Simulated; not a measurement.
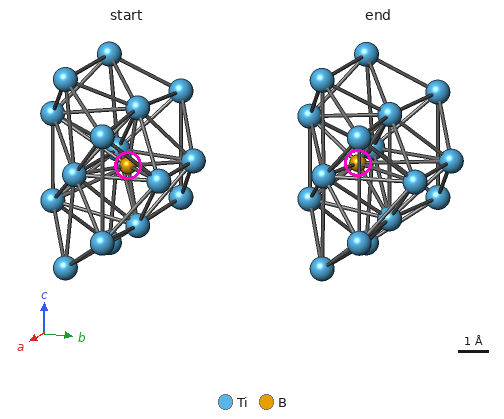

The two relaxed end points of a path for a defect cell of composition Ti$_{16}$B (17 atoms in the cell). The picture is a ball-and-stick view of the atoms within 4.0 Å of the middle of the path, seen slightly off an axis. The moving atom is ringed, with any periodic copies. Bonds to atoms that aren't drawn are left out.

All numbers below come from DFT PBE, scalar-relativistic, plane waves, PAW.

Input file:
```yaml
crystal:
  lattice:
    - [6.5110110536, 0.0, 0.0]
    - [0.0, 6.5110110536, 0.0]
    - [0.0, 0.0, 6.5110110536]
  atoms:
    - { symbol: Ti, position: [-0.0265358505, 0.00904585, 0.0008934384] }
    - { symbol: Ti, position: [0.5264578914, 0.0088324655, -0.0005725015] }
    - { symbol: Ti, position: [0.0301032682, 0.4561661945, 0.0002434978] }
    - { symbol: Ti, position: [-0.0296970571, -0.0406250494, 0.4993747545] }
    - { symbol: Ti, position: [0.2500019948, 0.2411675345, 0.3117746497] }
    - { symbol: Ti, position: [0.4698331957, 0.4563872719, -0.0003792316] }
    - { symbol: Ti, position: [0.5294821843, -0.0407710911, 0.500505274] }
    - { symbol: Ti, position: [0.7494117241, 0.2629979701, 0.2822891587] }
    - { symbol: Ti, position: [-0.0063670901, 0.5390902728, 0.4997565022] }
    - { symbol: Ti, position: [0.2503075035, 0.7649360291, 0.2309024505] }
    - { symbol: Ti, position: [0.2499980052, 0.241125695, 0.6875722398] }
    - { symbol: Ti, position: [0.5062303217, 0.5391980664, 0.5007140006] }
    - { symbol: Ti, position: [0.7491423524, 0.7163853135, 0.2115597345] }
    - { symbol: Ti, position: [0.7501636065, 0.2630176126, 0.7180088498] }
    - { symbol: Ti, position: [0.2494024293, 0.7653992543, 0.7692602635] }
    - { symbol: Ti, position: [0.7510735777, 0.7168557186, 0.7886668219] }
    - { symbol: B, position: [0.2500684052, 0.1867009204, -0.0003431374] }
basis:
  ecutwfc: 420
  xc_grid: 2
kpoints:
  mp_grid: { grid: [4, 4, 4], shift: [0.5, 0.5, 0.5] }
hamiltonian:
  xc: pbe
scf:
  occupations: { method: gaussian, width: 0.1 }
output:
  forces: true
neb:
  images: 5
  f_tol: 0.05
  max_iterations: 70
  order_check: false
  final_atoms:
    - { symbol: Ti, position: [-0.0624277602, 0.008874305, -1.9948e-06] }
    - { symbol: Ti, position: [0.5617746497, 0.0088324655, 1.9948e-06] }
    - { symbol: Ti, position: [0.0192602635, 0.4846007457, -0.0005975707] }
    - { symbol: Ti, position: [-0.0319911502, -0.0130176126, 0.5001636065] }
    - { symbol: Ti, position: [0.2494274985, 0.2411675345, 0.2764578914] }
    - { symbol: Ti, position: [0.4809024505, 0.4850639709, 0.0003075035] }
    - { symbol: Ti, position: [0.5322891587, -0.0129979701, 0.4994117241] }
    - { symbol: Ti, position: [0.750505274, 0.2907710911, 0.2794821843] }
    - { symbol: Ti, position: [0.0386668219, 0.5331442814, 0.5010735777] }
    - { symbol: Ti, position: [0.2496207684, 0.7936127281, 0.2198331957] }
    - { symbol: Ti, position: [0.2508934384, 0.24095415, 0.7234641495] }
    - { symbol: Ti, position: [0.4615597345, 0.5336146865, 0.4991423524] }
    - { symbol: Ti, position: [0.7507140006, 0.7108019336, 0.2562303217] }
    - { symbol: Ti, position: [0.7493747545, 0.2906250494, 0.7203029429] }
    - { symbol: Ti, position: [0.2502434978, 0.7938338055, 0.7801032682] }
    - { symbol: Ti, position: [0.7497565022, 0.7109097272, 0.7436329099] }
    - { symbol: B, position: [0.2496568626, 0.0632990796, 6.84052e-05] }
```

Run as
```bash
dft run input.yaml --threads 4 --pin off --max-ram 10240MiB --backend cpu --events-out ev --progress --plain --runs-dir out
```

### What barrier does the band find between them, and by what path?

The barrier is about 0.094 eV in both directions, with image 3 at the top; the ends have the same energy. The B atom travels furthest, 0.80 Å from end to end, along −b, on a straight line. At the highest image its nearest neighbour (Ti) is 2.09 Å away, against 2.06 Å at the start, and the surrounding atoms stand up to 0.07 Å off the mean of their end positions. The band converged in 3 iterations. The largest component of the band force went from 0.36 to 0.049 eV/Å. The climbing image converged on the top of the path. Its curvatures weren't checked.

Energies of the converged images:

```tsv
image	path (Å)	E (eV)
0	0.00	0.000
1	0.22	0.016
2	0.44	0.065
3	0.66	0.094
4	0.88	0.065
5	1.09	0.016
6	1.31	0.000
```

The geometry at the top of the path:

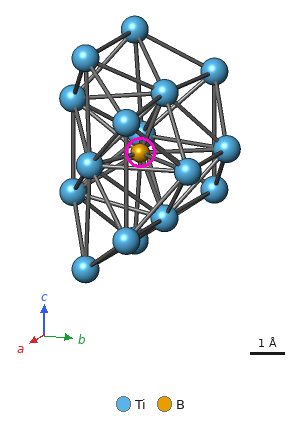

Limits of the set-up: the periodic images lie only 6.5 Å apart, so the values are limited by the cell's size.

Cost: 10 min on 4 threads of AMD EPYC 7R43 64-Core Processor (Zen 3) (shared host), peak memory 4.2 GiB.
